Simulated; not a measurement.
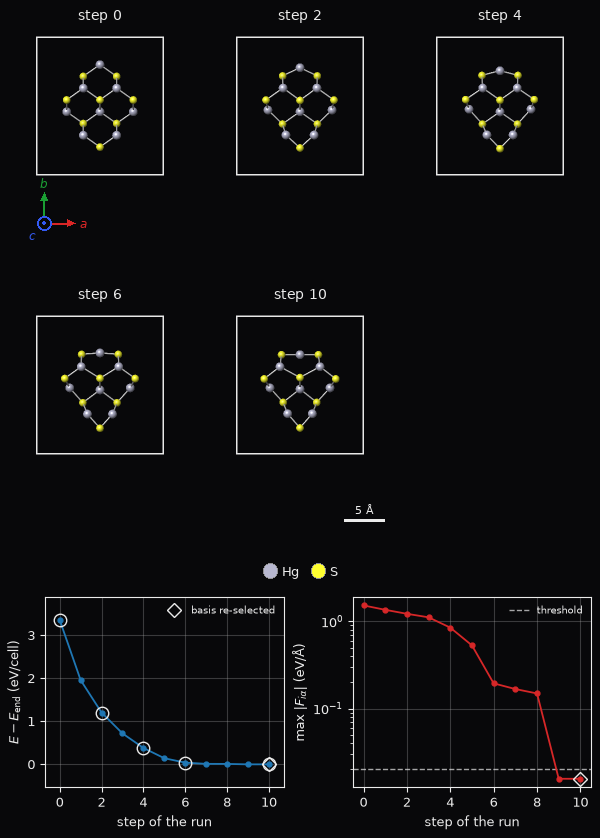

Frames of a relaxation of a wire of composition HgS, marked on the history of the run. The picture is a ball-and-stick view of the 2 repeat of the cell, with the vacuum cut short (origin shifted), seen along the c axis.

Case: wire along [1 1 0], 16 atoms a period.

The calculation used DFT PBE, scalar-relativistic, plane waves, PAW. Set-up: plane-wave cutoff 420 eV; k-point mesh 1 × 1 × 8; occupations gaussian; smearing width 0.05 eV; collinear spin; cell relaxed at fixed a, b, alpha, beta, gamma; force threshold 0.02 eV/Å; at most 45 steps.

> Describe the path.

The energy falls by 3.358 eV per cell of the calculation in 9 accepted moves (10 points after the start). The largest force component goes from 1.5 to 0.016 eV/Å. The SCF was repeated once at an unchanged geometry on a basis and grid sized afresh for the cell, which shifted the energy by 0.8 meV per cell of the calculation at most. The largest move relative to the layer's centre is that of a Hg atom, 1.40 Å. Largest moves by element: Hg 1.40 Å, S 0.31 Å. Along the periodic axis the drawn cell goes c 8.473 → 8.381 Å (−1.1 %). Among the contacts that change: Hg–S 2.594 → 2.900 Å, Hg–S 2.594 → 2.343 Å, Hg–S 2.594 → 2.407 Å, Hg–S 2.594 → 2.733 Å. Among the angles between lasting bonds that change: S–Hg–S 109.5° → 179.5°, Hg–S–Hg 109.5° → 81.6°, Hg–S–Hg 109.5° → 92.8°. The program noted that the starting moments weren't kept. Energy changes below include the shifts from bases selected anew. From step 0 to 2: a Hg atom moves most (0.39 Å), energy −2.154 eV per cell of the calculation. From step 2 to 4: a Hg atom moves most (0.39 Å), energy −0.823 eV per cell of the calculation. From step 4 to 6: a Hg atom moves most (0.40 Å), energy −0.342 eV per cell of the calculation. From step 6 to 10: a Hg atom moves most (0.22 Å), energy −38.9 meV per cell of the calculation.

Timing: the PBE cell relaxation behind this (16 atoms in its input) needed 6.6 min of wall time on 4 threads of AMD EPYC 9R45 (Zen 5), with a peak memory of 4.3 GiB. Command: `dft run input.yaml --threads 4 --pin off --max-ram 9216MiB --backend cpu --events-out ev --progress --plain --runs-dir out`. The host was shared with other jobs. The program was a development build.
